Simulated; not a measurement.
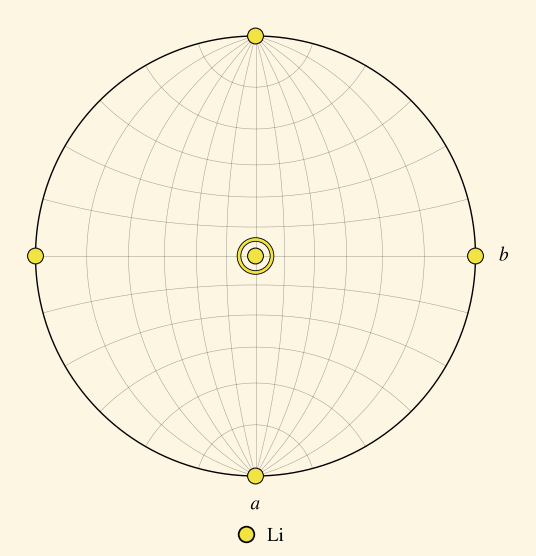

For LiCl, the end point of a relaxation with the program, DFT PBEsol, scalar-relativistic, plane waves, PAW: directions from one chlorine atom at (1/2, 0, 0) to its bonded neighbours, in stereographic projection down c (filled: above the plane of the page or in it, open: below). All values are computed from the atomic coordinates in the standard setting (tolerance 0.002 Å).

Neighbours are counted up to 2.81 Å for Li.

```yaml
crystal:
  lattice:
    - [5.06282, 0.00000, 0.00000]
    - [0.00000, 5.06282, 0.00000]
    - [0.00000, 0.00000, 5.06282]
  atoms:
    - { symbol: Li, position: [0.00000, 0.00000, 0.00000] }
    - { symbol: Cl, position: [0.50000, 0.00000, 0.00000] }
    - { symbol: Li, position: [0.00000, 0.50000, 0.50000] }
    - { symbol: Cl, position: [0.50000, 0.50000, 0.50000] }
    - { symbol: Li, position: [0.50000, 0.00000, 0.50000] }
    - { symbol: Cl, position: [0.00000, 0.00000, 0.50000] }
    - { symbol: Li, position: [0.50000, 0.50000, 0.00000] }
    - { symbol: Cl, position: [0.00000, 0.50000, 0.00000] }
```

**How many neighbours are there, and at what angles?**

6: 6 Li at 2.53 Å. Angles between bonds: 90° (12×), 180° (3×).

**What is the site's symmetry in the crystal?**

Point group m-3m (Oh), order 48: three fourfold axes, four threefold axes, six twofold axes, nine mirror planes, an inversion centre. In Fm-3m (No. 225) this is Wyckoff position 4b.

A run of the PBEsol cell relaxation behind this (2 atoms in its input) took 5.5 s of wall time on one thread of Arm Neoverse N1. The command was `dft run input.yaml --threads 1 --pin off --max-ram 1228MiB --backend cpu --events-out ev --progress --plain --runs-dir out`. The host was shared, so the time is rough. The program was a development build.
